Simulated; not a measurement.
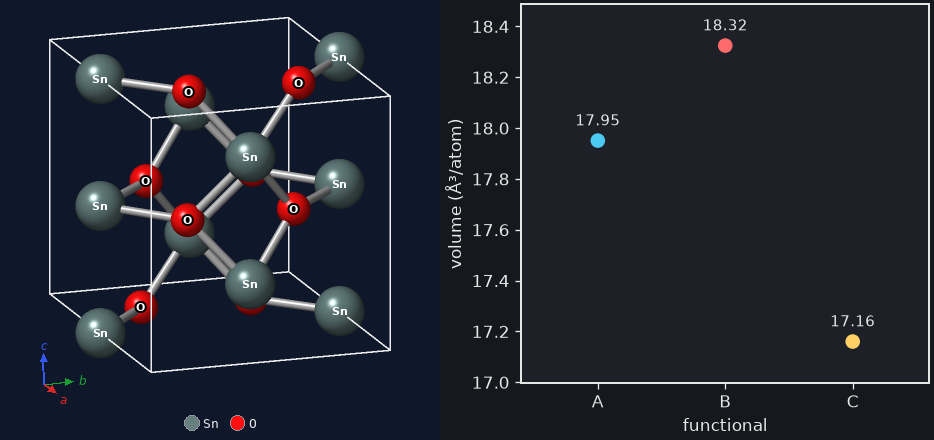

The figure shows the volume by functional for Sn₃O₄, space group P2/c (No. 13). The labels are replaced by letters. In alphabetical order the cases are: LDA; PBE; PBE+D3(BJ). The conventional cell is drawn beside the plot.

The cell holds 14 atoms.

Computed with an electronic-structure code: volume and cell lengths of one structure relaxed by several density functionals; plane waves with PAW datasets, Γ-centred k mesh. All runs: no spin polarisation.

- occupations: Gaussian
- smearing width: 0.1 eV

The space group named is that of the starting cell.

Which letter stands for which functional?

A: PBE+D3(BJ) (18.0 Å³/atom); B: PBE (18.3 Å³/atom); C: LDA (17.2 Å³/atom).

Run times: 3 of the runs behind this (inputs of 14 atoms) took 4.4 to 5.6 min of wall time each, on 4 threads of Arm Neoverse V1. The hosts were shared with other jobs. The program was a development build.
